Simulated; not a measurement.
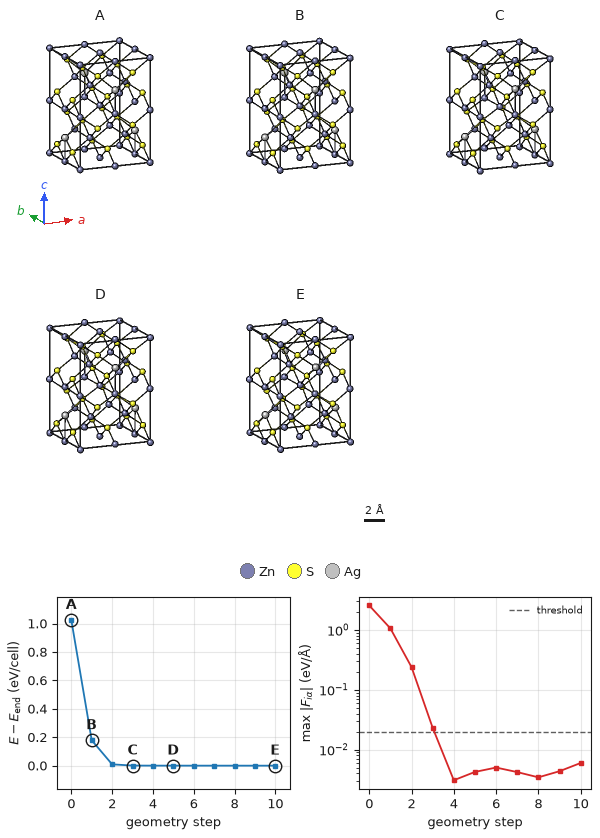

Frames of a relaxation of a defect cell of composition Zn8AgS8 (cell charge +1), marked on the history of the run. A ball-and-stick model of the larger cell on standard axes (2 times the calculation's cell), seen slightly off an axis.

Case: Ag interstitial, charge +1, atoms relaxed.

Computed with DFT PBE, scalar-relativistic, plane waves, PAW. (plane-wave cutoff 420 eV; k-point mesh 2 × 2 × 2; occupations gaussian; smearing width 0.02 eV; no spin polarisation; atoms relaxed in a fixed cell; force threshold 0.02 eV/Å; at most 60 steps)

**What happens along the run?**

The energy falls by 1.025 eV per cell of the calculation in 10 geometry steps. Largest force component: 2.6 eV/Å at the start, 0.006 eV/Å at the end. The atom that moves furthest is the Ag atom (0.19 Å along [1 0 2]). Largest moves by element: Ag 0.19 Å, S 0.13 Å, Zn 0.11 Å. The cell doesn't change. Among the contacts that change: Ag–Zn 2.455 → 2.745 Å, Ag–S 2.214 → 2.437 Å, S–Zn 2.357 → 2.469 Å, S–Zn 2.357 → 2.256 Å. Among the angles between lasting bonds that change: S–Ag–S 120.7° → 113.0°, S–Ag–S 99.6° → 106.0°, S–Zn–S 109.5° → 115.4°. From step 0 to 1: S atoms move most (0.10 Å), energy −0.846 eV per cell of the calculation. From step 1 to 3: a Zn atom moves most (0.08 Å), energy −0.178 eV per cell of the calculation. From step 3 to 5: the Ag atom moves most (0.03 Å), energy −0.5 meV per cell of the calculation. From step 5 to 10: the Ag atom moves most (0.06 Å), energy −0.2 meV per cell of the calculation.

```tsv
step	E − E(0), meV/atom	largest force component, eV/Å
0	0.00	2.5624
1	-49.77	1.0624
2	-59.73	0.2397
3	-60.24	0.0232
4	-60.27	0.0031
5	-60.27	0.0042
6	-60.27	0.0050
7	-60.28	0.0042
8	-60.28	0.0034
9	-60.28	0.0044
10	-60.28	0.0060
```

Limits of the set-up: the periodic images lie only 7.7 Å apart, so the values are limited by the cell's size; the cell is charged, on a uniform background, and energies carry no finite-size correction.

A run of the PBE relaxation behind this (17 atoms in its input) took 43 s of wall time on 4 threads of AMD EPYC 7B13 (Zen 3), with a peak memory of 1.2 GiB. The command was `dft run input.yaml --threads 4 --pin off --max-ram 8192MiB --backend cpu --events-out ev --progress --plain --runs-dir out`. The host was shared, and the program was a development build.
